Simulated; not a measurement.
# Geometry relaxation, with input and output: Al (part 2 of 2)

Al (slab, 16 atoms in the cell); DFT PBE+D3(BJ), scalar-relativistic, plane waves, PAW, no spin polarisation; cutoff 420 eV, 5×5×1 k-mesh, Gaussian smearing of 0.1 eV. The structure derives from an entry of the Crystallography Open Database. The input holds or restrains some coordinates. It belongs to a series of runs on one base structure; here: clean slab, lower half held.

Geometry of the input (Å; fractional positions):
```
5.6324  0.0000  0.0000
0.0000  5.6324  0.0000
0.0000  0.0000  22.9741
Al 0.2500  0.2500  0.3700
Al 0.2500  0.7500  0.3700
Al 0.7500  0.2500  0.3700
Al 0.7500  0.7500  0.3700
Al 0.5000  0.5000  0.4567
Al 0.5000  0.0000  0.4567
Al 0.0000  0.5000  0.4567
Al 0.0000  0.0000  0.4567
Al 0.7500  0.7500  0.5433
Al 0.7500  0.2500  0.5433
Al 0.2500  0.7500  0.5433
Al 0.2500  0.2500  0.5433
Al 0.0000  0.0000  0.6300
Al 0.0000  0.5000  0.6300
Al 0.5000  0.0000  0.6300
Al 0.5000  0.5000  0.6300
```

```
WARN: The output density's exchange-correlation potential varies sharply where the density is thin. Do not read a vacuum level from v_tot or v_xc, or from such a field of the output density. On a cell that repeats whose density bears no net charge and no dipole along the vacuum's axis use v_es (v_loc + v_h of the components); under efield.dipole_correction with no amplitude use v_es + v_field, which holds any external_charges[].barrier, or the levels of the report's work_function block, which leave it out; under a non-zero efield.amplitude the vacuum is tilted and has no level; on a cell that repeats and bears such a dipole with no correction it is tilted too, and efield.dipole_correction with no amplitude gives each side of its ramp a level where efield: is served; in a cell that repeats whose density bears a net charge (total_charge, or a fill off its count) it is curved and has none; of a slab under crystal.periodic whose density bears no net charge use v_es, which has a level on each side, short of where the two are joined; of another it falls or rises all the way out and has none; of a slab beside external_charges read slab_vacuum_level instead, which it has where they leave it neutral. The grid or the basis barely resolves most such structure, and the values can differ between equally converged runs; as a rule a tighter scf.convergence.dr2_threshold does not remove it. Where the density itself ripples (under the LDA too) a higher basis.ecutwfc lessens it. The files hold the spikes' plane waves up to the density's cutoff. Files: v_tot_of_output_density and the like, and their columns of v_z.tsv (output.write_potential); v_xc_of_output_density and the like, and their columns of v_comp_z.tsv (output.write_potential_components). Measured: with its Gaussian average of σ = 0.25 Å subtracted twice, the exchange-correlation potential is over 0.1 eV at 28 of the grid points where the equally averaged density (valence and model cores) is under 1e-3 e/Å³, and 0.160 eV at the most among them, at an averaged density of 4.2e-8 e/Å³. The input density's (outcome.potential() and, of a run that writes arrays, v_tot and v_xc) is over 0.1 eV, so measured, at 40 points of its own thin density, 0.122 eV at the most. See output.write_potential in the manual, Limitations
SCF converged after 7 iterations
Free energy (F): -8600.156770 eV
Harris-Foulkes:  -8600.156770 eV  (|F-HF|=3.25e-8)
Internal energy: -8600.101207 eV  (E = F + TS)
E sigma→0 (E₀):  -8600.128989 eV
Entropy (-TS):   -0.055563 eV (-3.473 meV/atom)
Fermi energy:    0.162463 eV
Dipole field:    D = 0.000907 V/Å  (p = 0.003654 e·Å, saw-weighted, corrected)
Work function:   Φ+ = 4.2904 eV   Φ− = 4.3112 eV
Levels:          The Fermi level and band energies are counted from a zero that moves with the ramp; work functions are not
--- Per-component energies (eV) ---
  E_band       = -188.408738
  E_kinetic    = 349.349659
  E_local      = -10257.333746  (includes V_loc(G=0)·N_el)
  E_nonlocal   = 168.718697
  E_hartree    = 5030.104433
  E_xc         = -626.488760
  E_vxc        = -450.718920  (∫ρ·V_xc dr)
  E_paw        = -7477.333411  (= ΣΔE_a)
  E_vpaw       = -58.627530  (= ΣTr[D̂ρ^β])
  E_aug_tail   = -0.000034  (compensation charges beyond the density's cutoff)
  E_efield     = 0.000002  (sawtooth field / dipole correction)
  E_vefield    = -0.002597  (∫n·V_field dr)
  E_ewald      = 4216.819417
  E_disp       = -3.937464  (pairwise vdW)
  E_smearing   = -0.055563  (= −TS)
  E_closure    = -0.000000  (closes the sum)
  Σ components = -8600.156770   (vs F -8600.156770, Δ=0.00e0)
--- Forces (eV/Å), atoms counted from 1 ---
  atom   1  Al    -0.00000000     0.00000000    -0.24398984
  atom   2  Al    -0.00000000     0.00000000    -0.24398984
  atom   3  Al    -0.00000000     0.00000000    -0.24398984
  atom   4  Al    -0.00000000     0.00000000    -0.24398984
  atom   5  Al     0.00000000     0.00000000     0.24677451
  atom   6  Al     0.00000000    -0.00000000     0.24677451
  atom   7  Al     0.00000000    -0.00000000     0.24677451
  atom   8  Al     0.00000000    -0.00000000     0.24677451
  atom   9  Al    -0.00000000     0.00000000    -0.00369118
  atom  10  Al    -0.00000000     0.00000000    -0.00369118
  atom  11  Al    -0.00000000     0.00000000    -0.00369118
  atom  12  Al    -0.00000000     0.00000000    -0.00369118
  atom  13  Al     0.00000000    -0.00000000     0.00087965
  atom  14  Al     0.00000000    -0.00000000     0.00087965
  atom  15  Al     0.00000000    -0.00000000     0.00087965
  atom  16  Al     0.00000000    -0.00000000     0.00087965
  max |Σ_I F_I| component: 1.07e-4 eV/Å
--- Band table (eV; the first three rows and the last of 6) ---
  k-point 0: bands = ["-10.5903", "-9.2510", "-7.0735", "-6.0316", "-6.0316", "-6.0054", "-6.0054", "-4.7192", "-4.7192", "-4.6959", "-4.6959", "-4.2909", "-2.6024", "-2.6024", "-2.5772", "-2.5772", "-2.2146", "-2.2146", "-1.9578", "-0.9882", "-0.9882", "-0.8241", "-0.7504", "0.1453", "0.1453", "0.1648", "0.1648", "0.5691", "0.6433", "1.0622", "1.0622", "1.4499", "2.4612", "2.4612", "2.4903", "2.4903", "2.6599", "2.7106", "3.5298", "3.6664"]
  k-point 1: bands = ["-10.4044", "-9.0666", "-7.6458", "-6.8910", "-6.3300", "-5.8527", "-5.8262", "-4.5417", "-4.5179", "-4.1841", "-4.1092", "-4.0489", "-3.2478", "-3.2250", "-2.7592", "-2.4263", "-2.4014", "-1.9744", "-1.9508", "-1.7847", "-1.4589", "-0.5925", "0.1107", "0.1214", "0.3175", "0.3371", "0.5566", "0.6085", "0.7325", "1.6157", "1.8828", "1.9398", "2.2529", "2.6313", "2.6604", "2.7645", "2.7861", "3.6286", "3.7108", "3.9539"]
  k-point 2: bands = ["-9.8483", "-8.9263", "-8.5148", "-7.6000", "-6.3450", "-5.4399", "-5.3184", "-5.2913", "-4.4380", "-4.4111", "-4.0122", "-3.9870", "-3.5666", "-3.1419", "-3.1156", "-2.6788", "-1.9008", "-1.8773", "-1.7522", "-1.2673", "-1.0384", "-1.0178", "-0.5657", "-0.3285", "0.7861", "0.8288", "0.8484", "1.5912", "1.6459", "1.6658", "2.0623", "2.2051", "2.7879", "2.8381", "3.1106", "3.1359", "3.1650", "3.8649", "3.8896", "4.1542"]
  k-point 5: bands = ["-9.1101", "-8.1932", "-8.1932", "-7.7823", "-7.2829", "-6.8725", "-6.8725", "-5.9694", "-5.6202", "-4.7201", "-4.7201", "-3.8269", "-2.8475", "-1.9678", "-1.9678", "-1.1258", "-1.1258", "-1.0910", "-0.8544", "-0.5765", "0.0795", "0.0795", "0.3256", "0.3256", "0.3719", "0.7141", "0.8498", "1.1131", "2.0491", "2.0748", "2.1887", "2.1887", "2.2293", "2.4205", "2.6303", "2.6303", "3.1636", "3.7009", "3.9050", "3.9050"]
--- Relaxed structure (3 steps of the walk, 3 accepted, 0 SCFs on fresh bases) ---
  F+E_penalty+E_count = -8600.15677001 eV   max|allowed force component| = 3.691e-3 eV/Å
  atoms:
    - { symbol: Al, position: [0.24999999999999997, 0.24999999999999997, 0.3699820345] }
    - { symbol: Al, position: [0.24999999999999997, 0.7499999999999999, 0.3699820345] }
    - { symbol: Al, position: [0.7499999999999999, 0.24999999999999997, 0.3699820345] }
    - { symbol: Al, position: [0.7499999999999999, 0.7499999999999999, 0.3699820345] }
    - { symbol: Al, position: [0.49999999999999994, 0.49999999999999994, 0.4566606782] }
    - { symbol: Al, position: [0.49999999999999994, 0.0, 0.4566606782] }
    - { symbol: Al, position: [0.0, 0.49999999999999994, 0.4566606782] }
    - { symbol: Al, position: [0.0, 0.0, 0.4566606782] }
    - { symbol: Al, position: [0.7499999999999999, 0.7499999999999999, 0.546963812333928] }
    - { symbol: Al, position: [0.7499999999999999, 0.24999999999999997, 0.546963812333928] }
    - { symbol: Al, position: [0.24999999999999997, 0.7499999999999999, 0.546963812333928] }
    - { symbol: Al, position: [0.24999999999999997, 0.24999999999999997, 0.546963812333928] }
    - { symbol: Al, position: [5.368750612929137e-18, 1.282260793642121e-35, 0.6367925404611944] }
    - { symbol: Al, position: [5.368750612929138e-18, 0.49999999999999994, 0.6367925404611944] }
    - { symbol: Al, position: [0.49999999999999994, -3.8467823809263634e-35, 0.6367925404611944] }
    - { symbol: Al, position: [0.49999999999999994, 0.49999999999999994, 0.6367925404611944] }
```

### Trajectory as extended XYZ (Å, eV, eV/Å), 3 frames, from step=1 to step=3
```
16
Lattice="5.6324 0.0000 0.0000 0.0000 5.6324 0.0000 0.0000 0.0000 22.9741" Properties=species:S:1:pos:R:3:forces:R:3 step=1 energy=-8600.05858
Al    1.4081    1.4081    8.5000    0.0000   0.0000  -0.2843
Al    1.4081    4.2243    8.5000    0.0000   0.0000  -0.2843
Al    4.2243    1.4081    8.5000    0.0000   0.0000  -0.2843
Al    4.2243    4.2243    8.5000    0.0000   0.0000  -0.2843
Al    2.8162    2.8162   10.4914    0.0000   0.0000  -0.0978
Al    2.8162    0.0000   10.4914    0.0000   0.0000  -0.0978
Al    0.0000    2.8162   10.4914    0.0000   0.0000  -0.0978
Al    0.0000    0.0000   10.4914    0.0000   0.0000  -0.0978
Al    4.2243    4.2243   12.4827    0.0000   0.0000   0.0978
Al    4.2243    1.4081   12.4827    0.0000   0.0000   0.0978
Al    1.4081    4.2243   12.4827    0.0000   0.0000   0.0978
Al    1.4081    1.4081   12.4827    0.0000   0.0000   0.0978
Al    0.0000    0.0000   14.4741    0.0000   0.0000   0.2843
Al    0.0000    2.8162   14.4741    0.0000   0.0000   0.2843
Al    2.8162    0.0000   14.4741    0.0000   0.0000   0.2843
Al    2.8162    2.8162   14.4741    0.0000   0.0000   0.2843
16
Lattice="5.6324 0.0000 0.0000 0.0000 5.6324 0.0000 0.0000 0.0000 22.9741" Properties=species:S:1:pos:R:3:forces:R:3 step=2 energy=-8600.15054
Al    1.4081    1.4081    8.5000    0.0000   0.0000  -0.2347
Al    1.4081    4.2243    8.5000    0.0000   0.0000  -0.2347
Al    4.2243    1.4081    8.5000    0.0000   0.0000  -0.2347
Al    4.2243    4.2243    8.5000    0.0000   0.0000  -0.2347
Al    2.8162    2.8162   10.4914    0.0000   0.0000   0.3285
Al    2.8162    0.0000   10.4914    0.0000   0.0000   0.3285
Al    0.0000    2.8162   10.4914    0.0000   0.0000   0.3285
Al    0.0000    0.0000   10.4914    0.0000   0.0000   0.3285
Al    4.2243    4.2243   12.5920    0.0000   0.0000  -0.0512
Al    4.2243    1.4081   12.5920    0.0000   0.0000  -0.0512
Al    1.4081    4.2243   12.5920    0.0000   0.0000  -0.0512
Al    1.4081    1.4081   12.5920    0.0000   0.0000  -0.0512
Al    0.0000    0.0000   14.6690    0.0000   0.0000  -0.0425
Al    0.0000    2.8162   14.6690    0.0000   0.0000  -0.0425
Al    2.8162    0.0000   14.6690    0.0000   0.0000  -0.0425
Al    2.8162    2.8162   14.6690    0.0000   0.0000  -0.0425
16
Lattice="5.6324 0.0000 0.0000 0.0000 5.6324 0.0000 0.0000 0.0000 22.9741" Properties=species:S:1:pos:R:3:forces:R:3 step=3 energy=-8600.15677
Al    1.4081    1.4081    8.5000    0.0000   0.0000  -0.2440
Al    1.4081    4.2243    8.5000    0.0000   0.0000  -0.2440
Al    4.2243    1.4081    8.5000    0.0000   0.0000  -0.2440
Al    4.2243    4.2243    8.5000    0.0000   0.0000  -0.2440
Al    2.8162    2.8162   10.4914    0.0000   0.0000   0.2468
Al    2.8162    0.0000   10.4914    0.0000   0.0000   0.2468
Al    0.0000    2.8162   10.4914    0.0000   0.0000   0.2468
Al    0.0000    0.0000   10.4914    0.0000   0.0000   0.2468
Al    4.2243    4.2243   12.5660    0.0000   0.0000  -0.0037
Al    4.2243    1.4081   12.5660    0.0000   0.0000  -0.0037
Al    1.4081    4.2243   12.5660    0.0000   0.0000  -0.0037
Al    1.4081    1.4081   12.5660    0.0000   0.0000  -0.0037
Al    0.0000    0.0000   14.6297    0.0000   0.0000   0.0009
Al    0.0000    2.8162   14.6297    0.0000   0.0000   0.0009
Al    2.8162    0.0000   14.6297    0.0000   0.0000   0.0009
Al    2.8162    2.8162   14.6297    0.0000   0.0000   0.0009
```

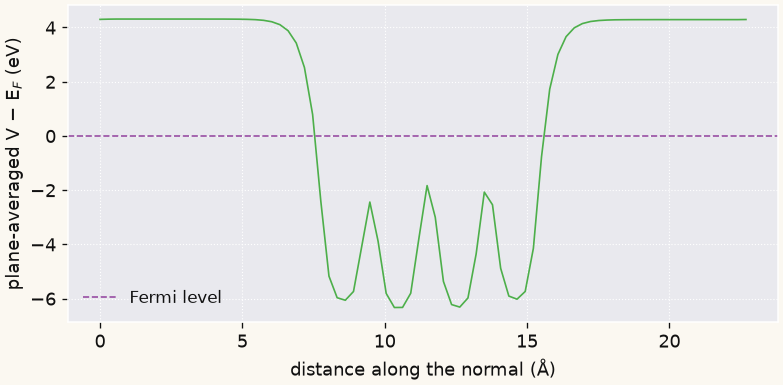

**Figure 1.** Plane average of the electrostatic potential energy of an electron across the cell, from the Fermi level. The vacuum level lies 4.29 eV above the Fermi level on the upper side and 4.31 eV on the lower.

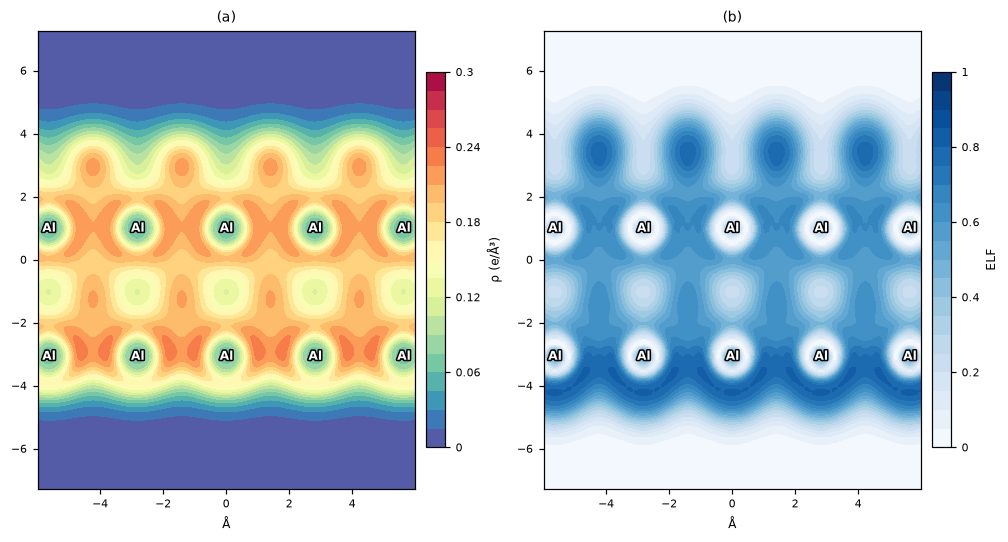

**Figure 2.** (a) valence electron density; (b) electron localisation function on the (100) plane of the calculation cell, a cut from vacuum to vacuum. Atoms in the plane: Al. Al–Al (2.82 Å): ρ at the midpoint is about 0.22 e/Å³; the ELF is about 0.75 at the midpoint; no localised pair between them. The density dies away to nearly zero in the vacuum. The plotted fields are those of the smooth pseudo-waves, so they aren't physical inside the PAW spheres.

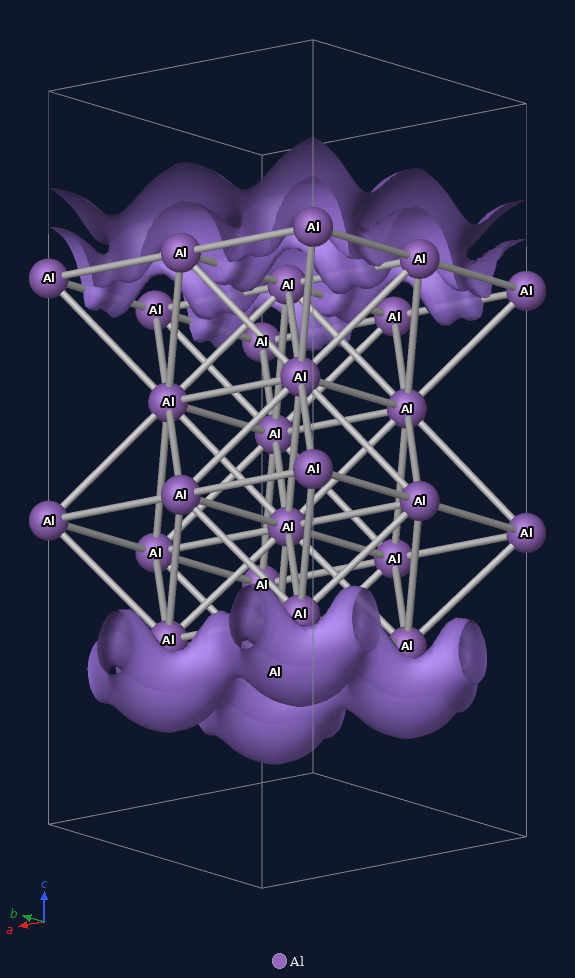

**Figure 3.** Isosurface of the electron localisation function at 0.7 (purple), seen at an oblique angle. Core shells and regions of very low density are left out. Sticks mark near contacts. Along the contacts the grid gives the following. Al–Al (2.82 Å): the ELF is about 0.75 at the midpoint; no localised pair between them. Al–Al (2.87 Å): the ELF is about 0.60 at the midpoint (nearly free electrons, as in a simple metal).

A run of the PBE+D3(BJ) relaxation behind this (16 atoms in its input) needed 17 s on 4 threads of Intel Xeon 6975P-C (Granite Rapids), with a peak memory of 1.1 GiB. Launch command: `dft run input.yaml --threads 4 --pin off --max-ram 10240MiB --backend cpu --events-out ev --progress --plain --runs-dir out`. The host was shared, and the program was a development build.
